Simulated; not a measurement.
A series of calculations on Si2Mo

## 1. Relaxation

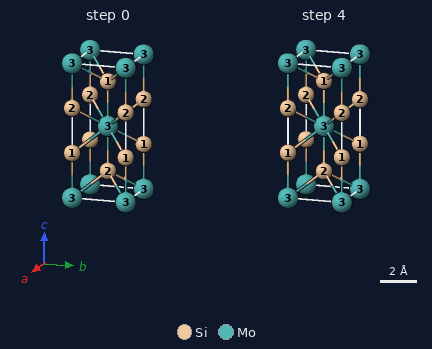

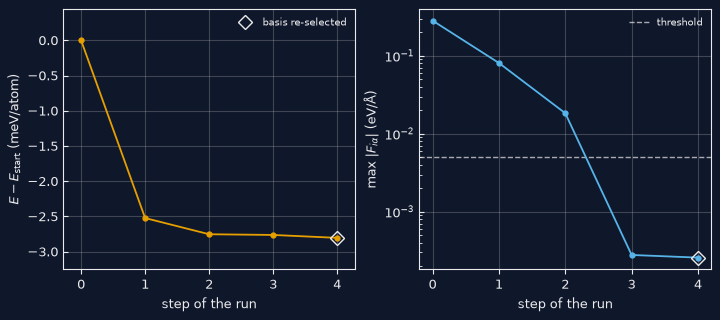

First and last geometry of a relaxation of crystalline Si2Mo (set up in I4/mmm), with the history of the run. The picture is a ball-and-stick view of the conventional cell (2 times the calculation's cell), seen slightly off an axis. Lengths and directions refer to the drawn axes.

Method: DFT PBE, scalar-relativistic, plane waves, PAW. Settings: plane-wave cutoff 420 eV; k-point mesh 18 × 18 × 18; occupations gaussian; smearing width 0.1 eV; no spin polarisation; cell and atoms relaxed; force threshold 0.005 eV/Å; at most 80 steps.

> Did the run converge, and what did it change?

It converged. The largest moves relative to the cell, 0.017 Å, are those of Si1 and Si2. Si2 goes along −c. Mo stays in place. The drawn cell changes as follows: a = b 3.200 → 3.217 Å (+0.5 %), c 7.861 → 7.873 Å (+0.2 %); the volume changes by +1.2 %. Among the contacts that change: Si1–Mo3 2.618 → 2.638 Å. The space group stays I4/mmm (No. 139). After 3 accepted moves (4 points after the start) the energy has fallen by 2.8 meV per atom. The largest force component goes from 0.28 to 0.00026 eV/Å. The pressure goes from 2.23 to 0.01 GPa. The SCF was repeated once at an unchanged geometry on a basis and grid sized afresh for the cell, which shifted the energy by less than 0.05 meV per atom at most.

## 2. Relaxation

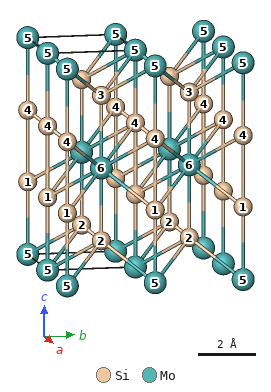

A crystal of Si₂Mo (set up in Immm), before the relaxation. Style: ball-and-stick. Shown: the cell of the calculation, repeated 2 × 2 × 1 with one cell outlined, slightly off an axis.

Case: uniaxial strain along a of +4.5 %; b, c and atoms relaxed.

Computed with DFT PBE, scalar-relativistic, plane waves, PAW.

The input:
```yaml
crystal:
  lattice:
    - [3.3616054971, 0.0, 0.0]
    - [0.0, 3.1806578327, 0.0]
    - [0.0, 0.0, 7.7844485307]
  atoms:
    - { symbol: Si, position: [0.0, 0.0, 0.3353002782] }
    - { symbol: Si, position: [0.5, 0.5, 0.1646997218] }
    - { symbol: Si, position: [0.5, 0.5, 0.8353002782] }
    - { symbol: Si, position: [0.0, 0.0, 0.6646997218] }
    - { symbol: Mo, position: [0.0, 0.0, 0.0] }
    - { symbol: Mo, position: [0.5, 0.5, 0.5] }
basis:
  ecutwfc: 420
kpoints:
  mp_grid: { grid: [12, 12, 6] }
hamiltonian:
  xc: pbe
scf:
  occupations: { method: gaussian, width: 0.1 }
output:
  forces: true
  stress: true
  eigenvalues: true
relax:
  adjacent_minimum: "off"
  f_tol: 0.008
  max_steps: 40
  cell: { stress_tol: 0.015, fix: [a, angles] }
```

Command:
```bash
dft run input.yaml --threads 1 --pin off --max-ram 2560MiB --backend cpu --events-out ev --progress --plain --runs-dir out
```

What does the optimiser find from here?

Answer. After 4 accepted moves (7 points after the start) the energy has fallen by 4.5 meV per cell of the calculation. Largest force component: 0.0016 eV/Å at the start, under 0.0001 eV/Å at the end. The pressure goes from −3.45 to −4.79 GPa. The line search rejected the trial step at point 3 of the run, counted from 0. At 2 points the geometry stayed and the basis and grid were re-selected for the new cell (energy shift of 0.1 meV per cell of the calculation at most each time). The atoms keep their places relative to the cell (all moves are under 0.005 Å). The volume changes by +0.6 %, with a unchanged at 3.362 Å, b 3.181 → 3.183 Å (+0.1 %), c 7.784 → 7.830 Å (+0.6 %). Near-neighbour distances that change, for instance: Si1–Mo5 2.610 → 2.626 Å, Si1–Si4 2.564 → 2.577 Å. Cost: 2 min on 1 thread of Intel(R) Xeon(R) 6975P-C (Granite Rapids), with other jobs on the host, peak memory 0.68 GiB.

## 3. Series

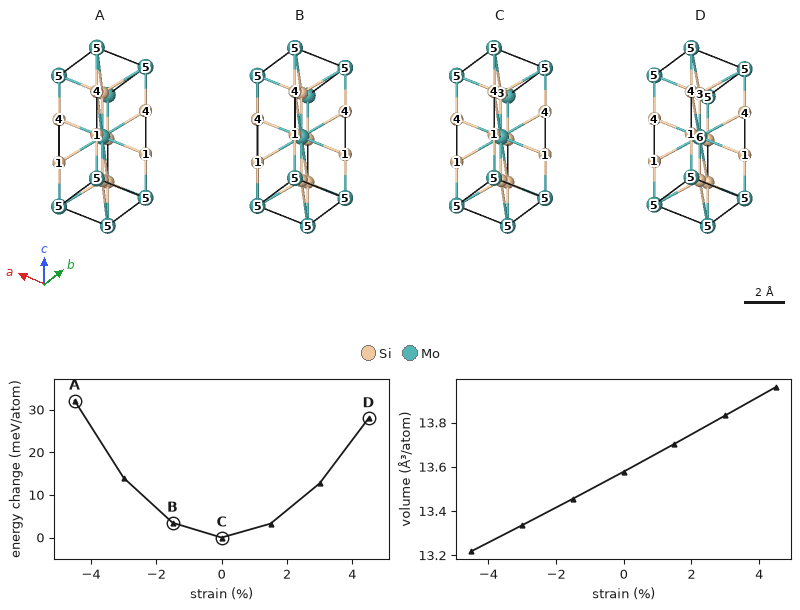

Members of a series of calculations on crystalline Si₂Mo (set up in I4/mmm), marked on the first curve. A ball-and-stick model of the cell of the calculation, seen from a free direction.

These are results of DFT PBE, scalar-relativistic, plane waves, PAW, not measurements. Settings: plane-wave cutoff 420 eV; k-point mesh 12 × 12 × 6; occupations gaussian; smearing width 0.1 eV; no spin polarisation.

Describe the series.

Uniaxial strain along a; b, c and atoms relaxed. A (strain −4.5 %): energy change 32.1 meV/atom, volume 13.22 Å³ per atom. B (strain −1.5 %): energy change 3.5 meV/atom, volume 13.46 Å³ per atom. C (strain 0.0 %): energy change 0.0 meV/atom, volume 13.58 Å³ per atom. D (strain 4.5 %): energy change 28.0 meV/atom, volume 13.96 Å³ per atom. The rest compares A with D. The volume changes by +5.6 %, with a 3.072 → 3.362 Å (+9.4 %), b 3.257 → 3.183 Å (−2.3 %), c 7.926 → 7.830 Å (−1.2 %). Some distances before and after: Mo–Si 2.593 → 2.649 Å, Mo–Si 2.654 → 2.626 Å.
